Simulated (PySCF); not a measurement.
**Cu: single-point calculation**

System: Cu (Fm-3m, 1 atom in the cell).
Method: Kohn-Sham DFT of a periodic cell in Gaussian orbitals, PBEsol, DZVP-MOLOPT-SR/GTH-PBE, no spin polarisation (PySCF 2.14.0).

The structure derives from an entry of the Crystallography Open Database. Its volume is 0.96 times that of the source entry. It belongs to a series of runs on one base structure; here: volume scaled by 0.96.

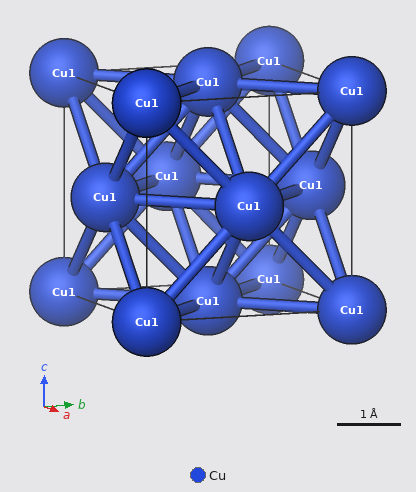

Fig. 1: The structure (ball-and-stick view of the cell 4 times as large as that of the calculation, set on its symmetry axes, seen slightly off an axis; atoms are numbered from 1 in the order of the input). An atom can appear more than once, as a periodic image. Near neighbours in the periodic cell (some may lie outside the picture): Cu has 12 Cu at 2.52 Å.

## Results in brief

```json
{"quantity": "outcome", "value": "converged"}
{"quantity": "space group (tolerance 0.01 Å)", "value": "Fm-3m (225)"}
{"quantity": "electrons treated", "value": "11"}
{"quantity": "free energy", "value": "−1304.2476 eV"}
{"quantity": "total energy", "value": "−1304.2059 eV"}
{"quantity": "Fermi energy", "value": "12.424 eV"}
{"quantity": "gap on the k-point mesh", "value": "none (metallic)"}
{"quantity": "hardware", "value": "4 threads of Arm Neoverse V1, 24 GiB of memory available, shared host"}
{"quantity": "wall time", "value": "81 s (CPU time 5.1 min)"}
{"quantity": "peak memory", "value": "0.25 GiB"}
```

## Remarks

Points of doubt noted for this run: coarse mesh. The k-point mesh may be coarse for a cell of this size, so the results may not be converged.

## The input
```python
import json
import numpy as np
from pyscf.pbc import gto, scf, dft, df
from pyscf.pbc.tools import pyscf_ase
from ase.io import read

atoms = read('Cu.xyz')
cell = pyscf_ase.cell_from_ase(atoms)
cell.basis = 'DZVP-MOLOPT-SR-GTH-q11'
cell.pseudo = 'GTH-PBE-q11'
cell.ke_cutoff = 174  # hartree
cell.exp_to_discard = 0.02
cell.precision = 1e-08
cell.max_memory = 5880  # MB
cell.verbose = 4
cell.build()

res = {}
kpts = cell.make_kpts([2, 2, 2])
mf = dft.KRKS(cell, kpts, xc='pbesol')
mf = mf.multigrid_numint()
mf = mf.smearing(sigma=0.00183747, method='fermi')  # hartree
mf.conv_tol = 1e-07
mf.max_cycle = 60

atoms.calc = pyscf_ase.PySCF(method=mf)
print('ASE energy = %.8f eV' % atoms.get_potential_energy())
mf = atoms.calc.method_scan
res.update(converged=bool(mf.converged), e_tot=mf.e_tot, nelec=cell.nelectron, nao=cell.nao, mesh=list(map(int, cell.mesh)), a=cell.lattice_vectors().tolist(), coords=cell.atom_coords().tolist(),
           mo_energy=[np.real(x).tolist() for x in mf.mo_energy], mo_occ=[np.real(x).tolist() for x in mf.mo_occ])
res.update(e_free=mf.e_free, e_zero=mf.e_zero)
res.update(kpts=cell.get_scaled_kpts(kpts).tolist())
res['parts'] = {k: float(np.real(v)) for k, v in mf.scf_summary.items() if np.isscalar(v)}
json.dump(res, open('results.json', 'w'))
if not mf.converged:
    raise SystemExit('SCF not converged')

print('levels (eV)')
for i, kp in enumerate(res['kpts'][:40]):
    print('k %7.4f %7.4f %7.4f  ' % tuple(kp), ' '.join('%.3f' % (x * 27.211386) for x in res['mo_energy'][i][:11]))

# Mulliken populations
dm, s = np.asarray(mf.make_rdm1()), np.asarray(mf.get_ovlp())
sites = cell.aoslice_by_atom()[:, 2:]
tot = np.einsum('kij,kji->i', dm, s).real / len(kpts)
res['mulliken'] = [cell.atom_charge(i) - tot[a0:a1].sum() for i, (a0, a1) in enumerate(sites)]
print('Mulliken charges', np.round(res['mulliken'], 5))
res['done'] = True
json.dump(res, open('results.json', 'w'))
```

## File Cu.xyz
```
1
Lattice="0.0000000000 1.7830713297 1.7830713297 1.7830713297 0.0000000000 1.7830713297 1.7830713297 1.7830713297 0.0000000000" Properties=species:S:1:pos:R:3 pbc="T T T"
Cu     0.0000000000      0.0000000000      0.0000000000
```

Command:
```bash
OMP_NUM_THREADS=4 python -u run.py > log
```

## The program's output
```
UserWarning: Electron number 11 and spin 0 are not consistent in cell

  warnings.warn('Electron number %d and spin %d are not consistent '
Discarded 0 diffused primitive functions, 0 contracted functions

PySCF version 2.14.0

[INPUT] verbose = 4
[INPUT] num. atoms = 1
[INPUT] num. electrons = 11
[INPUT] charge = 0
[INPUT] spin (= nelec alpha-beta = 2S) = 0
[INPUT] symmetry False subgroup None
[INPUT] Mole.unit = angstrom
[INPUT] Symbol           X                Y                Z      unit          X                Y                Z       unit  Magmom
[INPUT]  1 Cu     0.000000000000   0.000000000000   0.000000000000 AA    0.000000000000   0.000000000000   0.000000000000 Bohr   0.0

nuclear repulsion = -41.1608249505807
number of shells = 4
number of NR pGTOs = 96
number of NR cGTOs = 25
basis = DZVP-MOLOPT-SR-GTH-q11
ecp = {}
lattice vectors  a1 [0.000000000, 3.369516474, 3.369516474]
                 a2 [3.369516474, 0.000000000, 3.369516474]
                 a3 [3.369516474, 3.369516474, 0.000000000]
dimension = 3
low_dim_ft_type = None
Cell volume = 76.5126
exp_to_discard = 0.02
rcut = 33.04365434802174 (nimgs = [9 9 9])
precision = 1e-08
pseudo = GTH-PBE-q11
ke_cutoff = 174
    = [31 31 31] mesh (29791 PWs)
Create scanner for <class 'pyscf.pbc.scf.smearing.SmearingKRKS'>
Set new lattice vectors
[[0.         1.78307133 1.78307133]
 [1.78307133 0.         1.78307133]
 [1.78307133 1.78307133 0.        ]]
New geometry
   1 Cu     0.000000000000   0.000000000000   0.000000000000 AA    0.000000000000   0.000000000000   0.000000000000 Bohr
Discarded 0 diffused primitive functions, 0 contracted functions

******** <class 'pyscf.scf.hf.SmearingKRKS_Scanner'> ********
method = SmearingKRKS_Scanner
initial guess = minao
damping factor = 0
level_shift factor = 0
DIIS = <class 'pyscf.scf.diis.CDIIS'>
diis_start_cycle = 1
diis_space = 8
diis_damp = 0
SCF conv_tol = 1e-07
SCF conv_tol_grad = None
SCF max_cycles = 60
direct_scf = True
direct_scf_tol = 1e-13

******** PBC SCF flags ********
N kpts = 8
Exchange divergence treatment (exxdiv) = ewald
    madelung (= occupied orbital energy shift) = 0.34017210702959266
    Total energy shift due to Ewald probe charge = -1/2 * Nelec*madelung = -1.87094658866
Smearing method = fermi
DF object = <pyscf.pbc.df.fft.FFTDF object>
XC functionals = pbesol
small_rho_cutoff = 0
Uniform grid, mesh = [31 31 31]
Set gradient conv threshold to 0.000316228
nelec by numeric integration = 10.999999999999842
init E= -48.1250141318928
    sigma = 0.00183747  Optimized mu = 0.484933326622  entropy = 0.741448103747
nelec by numeric integration = 11.000000000000027
    Total E(T) = -47.9134278634135  Free energy = -47.9147902520607  E0 = -47.9141090577371
cycle= 1 E= -47.9134278634135  delta_E= 0.212  |g|= 0.448  |ddm|= 4.55
    sigma = 0.00183747  Optimized mu = 0.458076470533  entropy = 0.562334246428
nelec by numeric integration = 11.000000000000027
    Total E(T) = -47.8530379713328  Free energy = -47.8540712436406  E0 = -47.8535546074867
cycle= 2 E= -47.8530379713328  delta_E= 0.0604  |g|= 1.02  |ddm|= 3.42
    sigma = 0.00183747  Optimized mu = 0.455932284979  entropy = 0.580526346749
nelec by numeric integration = 11.000000000000012
    Total E(T) = -47.9243268575224  Free energy = -47.9253935572688  E0 = -47.9248602073956
cycle= 3 E= -47.9243268575224  delta_E= -0.0713  |g|= 0.226  |ddm|= 2.37
    sigma = 0.00183747  Optimized mu = 0.464427690424  entropy = 0.757915070588
nelec by numeric integration = 11.000000000000027
    Total E(T) = -47.9223665741786  Free energy = -47.9237592203834  E0 = -47.923062897281
cycle= 4 E= -47.9223665741786  delta_E= 0.00196  |g|= 0.264  |ddm|= 0.987
    sigma = 0.00183747  Optimized mu = 0.455495082365  entropy = 0.562448585797
nelec by numeric integration = 11.000000000000018
    Total E(T) = -47.9205348800375  Free energy = -47.9215683624405  E0 = -47.921051621239
cycle= 5 E= -47.9205348800375  delta_E= 0.00183  |g|= 0.324  |ddm|= 1.13
    sigma = 0.00183747  Optimized mu = 0.467273996367  entropy = 0.749677240586
nelec by numeric integration = 11.000000000000027
    Total E(T) = -47.92124455947  Free energy = -47.9226220689092  E0 = -47.9219333141896
cycle= 6 E= -47.92124455947  delta_E= -0.00071  |g|= 0.292  |ddm|= 1.19
    sigma = 0.00183747  Optimized mu = 0.456883107266  entropy = 0.844967186808
nelec by numeric integration = 11.000000000000027
    Total E(T) = -47.928600924327  Free energy = -47.9301535261838  E0 = -47.9293772252554
cycle= 7 E= -47.928600924327  delta_E= -0.00736  |g|= 0.0247  |ddm|= 0.52
    sigma = 0.00183747  Optimized mu = 0.455754130686  entropy = 0.734209256661
nelec by numeric integration = 11.000000000000025
    Total E(T) = -47.9276066050241  Free energy = -47.9289556925069  E0 = -47.9282811487655
cycle= 8 E= -47.9276066050241  delta_E= 0.000994  |g|= 0.111  |ddm|= 0.302
    sigma = 0.00183747  Optimized mu = 0.460760934575  entropy = 0.79618679493
nelec by numeric integration = 11.000000000000025
    Total E(T) = -47.9243326085228  Free energy = -47.9257955778729  E0 = -47.9250640931979
cycle= 9 E= -47.9243326085228  delta_E= 0.00327  |g|= 0.212  |ddm|= 0.696
    sigma = 0.00183747  Optimized mu = 0.461657364043  entropy = 0.782013279013
nelec by numeric integration = 11.00000000000003
    Total E(T) = -47.9237128827404  Free energy = -47.9251498086802  E0 = -47.9244313457103
cycle= 10 E= -47.9237128827404  delta_E= 0.00062  |g|= 0.228  |ddm|= 0.0323
    sigma = 0.00183747  Optimized mu = 0.455823881632  entropy = 0.74903143082
nelec by numeric integration = 11.000000000000027
    Total E(T) = -47.9278393117465  Free energy = -47.9292156345297  E0 = -47.9285274731381
cycle= 11 E= -47.9278393117465  delta_E= -0.00413  |g|= 0.0989  |ddm|= 0.697
    sigma = 0.00183747  Optimized mu = 0.455494804053  entropy = 0.668985733148
nelec by numeric integration = 11.000000000000025
    Total E(T) = -47.9264580082137  Free energy = -47.9276872494288  E0 = -47.9270726288212
cycle= 12 E= -47.9264580082137  delta_E= 0.00138  |g|= 0.159  |ddm|= 0.124
    sigma = 0.00183747  Optimized mu = 0.456436496465  entropy = 0.823713976255
nelec by numeric integration = 11.000000000000023
    Total E(T) = -47.9286730967891  Free energy = -47.9301866465091  E0 = -47.9294298716491
cycle= 13 E= -47.9286730967891  delta_E= -0.00222  |g|= 0.0169  |ddm|= 0.306
    sigma = 0.00183747  Optimized mu = 0.456590957328  entropy = 0.833793900738
nelec by numeric integration = 11.000000000000027
    Total E(T) = -47.9286840364936  Free energy = -47.9302161077724  E0 = -47.929450072133
cycle= 14 E= -47.9286840364936  delta_E= -1.09e-05  |g|= 8.52e-05  |ddm|= 0.0383
    sigma = 0.00183747  Optimized mu = 0.456590266773  entropy = 0.833750276383
nelec by numeric integration = 11.000000000000023
    Total E(T) = -47.928684117401  Free energy = -47.9302161085213  E0 = -47.9294501129612
cycle= 15 E= -47.928684117401  delta_E= -8.09e-08  |g|= 4.46e-06  |ddm|= 0.000183
    sigma = 0.00183747  Optimized mu = 0.456589648386  entropy = 0.833714217692
```

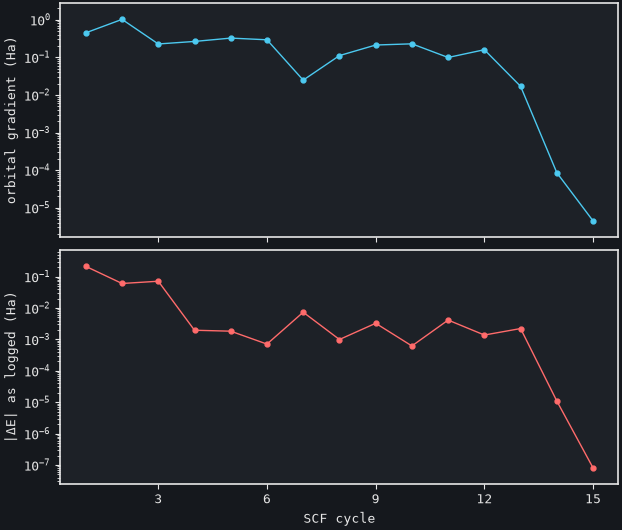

Fig. 2: Convergence of the self-consistent field: orbital gradient and size of the energy change against the SCF cycle. The residual falls unevenly and jumps up by a factor of two or more 2 times on the way down.

```
nelec by numeric integration = 11.000000000000025
    Total E(T) = -47.9286841832564  Free energy = -47.93021610812  E0 = -47.9294501456882
Extra cycle  E= -47.9286841832564  delta_E= -6.59e-08  |g|= 6.25e-05  |ddm|= 0.000151
converged SCF energy = -47.9286841832564
ASE energy = -1304.20592674 eV
levels (eV)
k  0.0000  0.0000  0.0000   3.746 10.590 10.590 10.590 11.493 11.493 40.782 40.782 40.782 40.832 46.396
k -0.0000 -0.0000  0.5000   8.313 10.546 10.546 12.132 12.132 12.331 17.690 36.547 36.547 40.255 43.896
k  0.0000  0.5000 -0.0000   8.313 10.546 10.546 12.132 12.132 12.331 17.690 36.547 36.547 40.255 43.896
k  0.0000  0.5000  0.5000   8.524 9.050 12.104 12.297 12.297 14.931 21.269 27.161 27.161 33.975 38.245
k  0.5000  0.0000  0.0000   8.313 10.546 10.546 12.132 12.132 12.331 17.690 36.547 36.547 40.255 43.896
k  0.5000  0.0000  0.5000   8.524 9.050 12.104 12.297 12.297 14.931 21.269 27.161 27.161 33.975 38.245
k  0.5000  0.5000  0.0000   8.524 9.050 12.104 12.297 12.297 14.931 21.269 27.161 27.161 33.975 38.245
k  0.5000  0.5000  0.5000   8.313 10.546 10.546 12.132 12.132 12.331 17.690 36.548 36.548 40.255 43.896
Mulliken charges [-0.]
```
